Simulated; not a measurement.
ZrS: several calculations on one system

### Vibrations

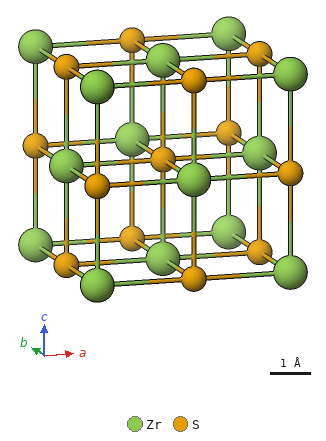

Phonons of solid ZrS, at the zone centre. Style: ball-and-stick. Shown: the conventional cell (4 times the calculation's cell), slightly off an axis. Lengths and directions refer to the drawn axes.

Computed with DFT LDA, scalar-relativistic, plane waves, PAW.

The input:
```yaml
crystal:
  lattice:
    - [0.0, 2.5682617748, 2.5682617748]
    - [2.5682617748, 0.0, 2.5682617748]
    - [2.5682617748, 2.5682617748, 0.0]
  atoms:
    - { symbol: Zr, position: [0.0, 0.0, 0.0] }
    - { symbol: S, position: [0.5, 0.5, 0.5] }
basis:
  ecutwfc: 420
kpoints:
  mp_grid: { grid: [14, 14, 14] }
hamiltonian:
  xc: lda
scf:
  occupations: { method: fermi_dirac, width: 0.15 }
output:
  eigenvalues: true
phonons:
  method: dfpt
  eigenvectors: true
```

Command:
```bash
dft run input.yaml --threads 1 --pin off --max-ram 3072MiB --backend cpu --events-out ev --progress --plain --runs-dir out
```

The frequencies depend somewhat on the k-mesh and the smearing.

### Give the spectrum at this point.

The calculation's cell holds 2 atoms, so there are 3 optical modes, in 1 level. The optical modes span T₁u. No level is unstable.

```
level  symmetry  frequency (cm⁻¹)         activity
    1       T₁u               271  infrared-active
```

In this calculation the crystal has no gap, so free carriers would screen its infrared response.

The displacement patterns (one member of each degenerate set):

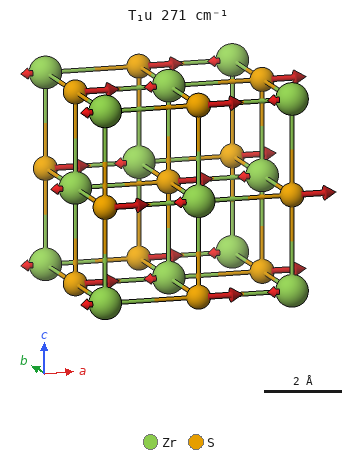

### One mode

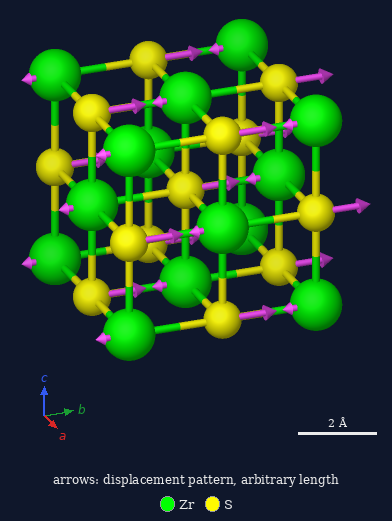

One vibrational mode of solid ZrS at the zone centre. Displacements are drawn as pink arrows; their common scale and sign are arbitrary. Style: ball-and-stick. Shown: the conventional cell (4 times the calculation's cell), from a free direction. Lengths and directions refer to the drawn axes.

These are results of DFT PBEsol, scalar-relativistic, plane waves, PAW, not measurements.

The input:
```yaml
crystal:
  lattice:
    - [0.0, 2.5846103933, 2.5846103933]
    - [2.5846103933, 0.0, 2.5846103933]
    - [2.5846103933, 2.5846103933, 0.0]
  atoms:
    - { symbol: Zr, position: [0.0, 0.0, 0.0] }
    - { symbol: S, position: [0.5, 0.5, 0.5] }
basis:
  ecutwfc: 420
kpoints:
  mp_grid: { grid: [14, 14, 14] }
hamiltonian:
  xc: pbesol
scf:
  occupations: { method: fermi_dirac, width: 0.15 }
output:
  eigenvalues: true
phonons:
  method: dfpt
  eigenvectors: true
```

Launched with:
```bash
dft run input.yaml --threads 1 --pin off --max-ram 3072MiB --backend cpu --events-out ev --progress --plain --runs-dir out
```

The frequencies depend somewhat on the k-mesh and the smearing.

Q: Give the symmetry, activity and frequency of this mode.

A: This is the T₁u mode (triply degenerate; one member of the set is drawn) at 261 cm⁻¹, the only optical level, infrared-active by symmetry. The S sublattice moves against the Zr sublattice, along b; it stretches short S–Zr bonds (2.58 Å); the kinetic energy is shared as S 74 %, Zr 26 %. In this calculation the crystal has no gap, so free carriers would screen its infrared response.

### One mode

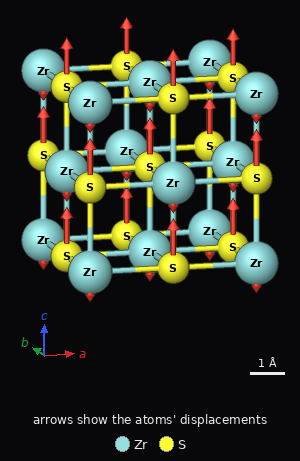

One vibrational mode of a crystal of ZrS at the zone centre. The red arrows are the displacements of the atoms (eigenvector over the root of the mass), of arbitrary overall length and sign. A ball-and-stick model of the conventional cell (4 times the calculation's cell), seen slightly off an axis. Lengths and directions refer to the drawn axes.

Computed with DFT r2SCAN, scalar-relativistic, plane waves, PAW.

The input:
```yaml
crystal:
  lattice:
    - [0.0, 2.6139289664, 2.6139289664]
    - [2.6139289664, 0.0, 2.6139289664]
    - [2.6139289664, 2.6139289664, 0.0]
  atoms:
    - { symbol: Zr, position: [0.0, 0.0, 0.0] }
    - { symbol: S, position: [0.5, 0.5, 0.5] }
basis:
  ecutwfc: 500
kpoints:
  mp_grid: { grid: [14, 14, 14] }
hamiltonian:
  xc: r2scan
scf:
  occupations: { method: fermi_dirac, width: 0.15 }
output:
  eigenvalues: true
phonons:
  method: dfpt
  eigenvectors: true
```

Command:
```bash
dft run input.yaml --threads 1 --pin off --max-ram 3072MiB --backend cpu --events-out ev --progress --plain --runs-dir out
```

The frequencies depend somewhat on the k-mesh and the smearing.

What mode is this, and where does it lie in the spectrum?

Answer. This is the T₁u mode (triply degenerate; one member of the set is drawn) at 243 cm⁻¹, the only optical level, infrared-active by symmetry. The S sublattice moves against the Zr sublattice, along c; it stretches short S–Zr bonds (2.61 Å); the kinetic energy is shared as S 74 %, Zr 26 %. In this calculation the crystal has no gap, so free carriers would screen its infrared response.

Wall time of the runs: LDA phonon run, 16 s; PBEsol phonon run, 18 s; r2SCAN phonon run, 67 s. They ran on one thread of Intel Xeon 6975P-C (Granite Rapids). The times give a sense of scale, and aren't a controlled comparison. The hosts were shared with other jobs. The program was a development build.
